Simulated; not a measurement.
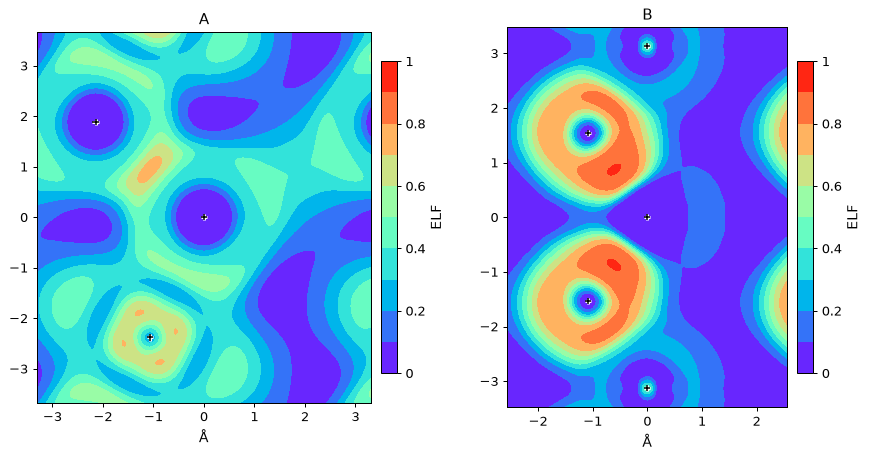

The electron localisation function of 2 systems, each on a plane through atoms (crosses mark nuclei in the plane).

Method: DFT LDA, scalar-relativistic, plane waves, PAW.

System 1: Sb2Os, the (001) plane of the conventional cell. Space group Pnnm; computed without spin polarisation.

```
Sb Os
1.0
     5.91801    0.00000    0.00000
     0.00000    6.64894    0.00000
     0.00000    0.00000    3.18762
Sb Os
4 2
Direct
  0.18113 0.35777 0.00000
  0.81887 0.64223 0.00000
  0.68113 0.14223 0.50000
  0.31887 0.85777 0.50000
  0.00000 0.00000 0.00000
  0.50000 0.50000 0.50000
```

System 2: AlGa3N4, the (101) plane of the conventional cell. Space group P-43m; a cell that goes back to a database of computed crystals (as listed there, or changed since), not necessarily the ambient phase.

```cif
data_structure
_symmetry_space_group_name_H-M 'P 1'
_symmetry_Int_Tables_number 1
_cell_length_a 4.4270
_cell_length_b 4.4270
_cell_length_c 4.4270
_cell_angle_alpha 90.000
_cell_angle_beta 90.000
_cell_angle_gamma 90.000
_cell_volume 86.76
loop_
_atom_site_label
_atom_site_type_symbol
_atom_site_fract_x
_atom_site_fract_y
_atom_site_fract_z
_atom_site_occupancy
Al1 Al 0.00000 0.00000 0.00000 1
Ga1 Ga 0.50000 0.50000 0.00000 1
Ga2 Ga 0.50000 0.00000 0.50000 1
Ga3 Ga 0.00000 0.50000 0.50000 1
N1 N 0.75481 0.75481 0.24519 1
N2 N 0.75481 0.24519 0.75481 1
N3 N 0.24519 0.75481 0.75481 1
N4 N 0.24519 0.24519 0.24519 1
```

**Which map belongs to which system?**

Panel A is system 1, Sb2Os: the plane holds Sb and Os. Sb–Os (2.61 Å): the ELF is about 0.45 at the midpoint. Panel B is system 2, AlGa3N4: the plane holds Al, Ga and N. Al–N (1.88 Å): the ELF peaks at about 0.90 between the atoms, as expected for a shared but strongly polarised pair.

Wall-clock times: LDA cell relaxation (8 atoms), 23 s on 2 threads of Intel Xeon Platinum 8375C (Ice Lake); LDA single point (6 atoms), 3.6 min on one thread of Arm Neoverse V2. Launch command of the longer: `dft run input.yaml --threads 1 --pin off --max-ram 2560MiB --backend cpu --events-out ev --progress --plain --runs-dir out`. Each time covers all that its run computed. The hosts were shared with other jobs. The program was a development build.
